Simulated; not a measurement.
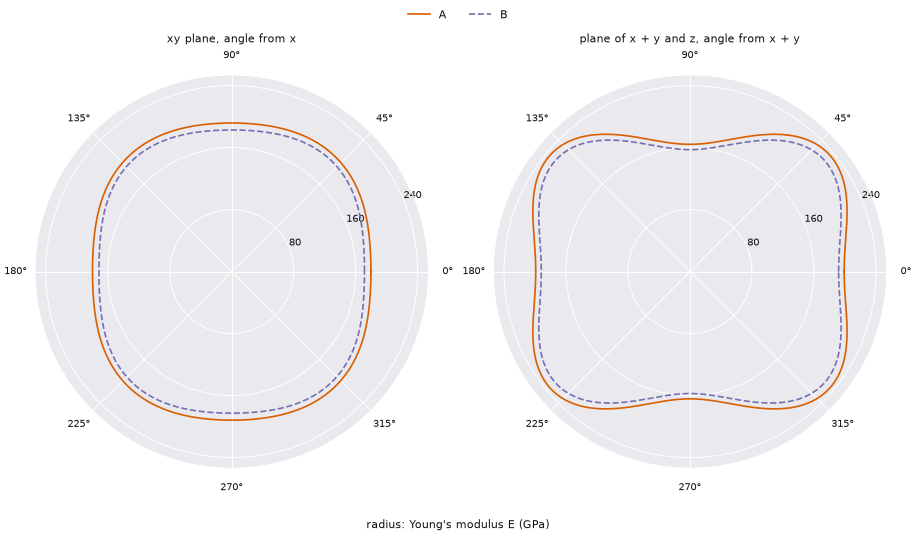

The figure compares two calculations of the directional Young's modulus. The first is for TiAl₂, space group Cmmm (No. 65).

Cell as given: a = 6.340 Å, b = 6.340 Å, c = 3.968 Å, α = 90.00°, β = 90.00°, γ = 144.10°; 6 atoms.

Calculation: elastic stress-strain coefficients at zero temperature from small strains of the given cell, Voigt order xx yy zz yz xz xy, Cartesian axes of the cell vectors; plane waves with PAW datasets, Γ-centred k mesh. Level: PBEsol, no spin polarisation.

- wave cutoff: 420 eV
- k mesh: 10×10×10
- occupations: Fermi–Dirac
- smearing width: 0.15 eV
- ions: relaxed
- strain amplitude: 0.005

In the second, the level changes from PBEsol to LDA, and the cell is that level's own (15.14 against 15.58 Å³/atom).

Which of A and B is the second calculation, and what did the change do?

A. The bulk modulus rises from 113.9 to 119.6 GPa (+5.0 %), the shear modulus rises from 83.7 to 87.4 GPa (+4.4 %), the least Young's modulus over all directions rises from 157.4 to 164.2 GPa (+4.3 %) and the largest rises from 225.2 to 234.9 GPa (+4.3 %).

For PBEsol, limits of the calculation: metal sensitive to the k mesh.

For LDA, limits of the calculation: bands taken in; metal sensitive to the k mesh.
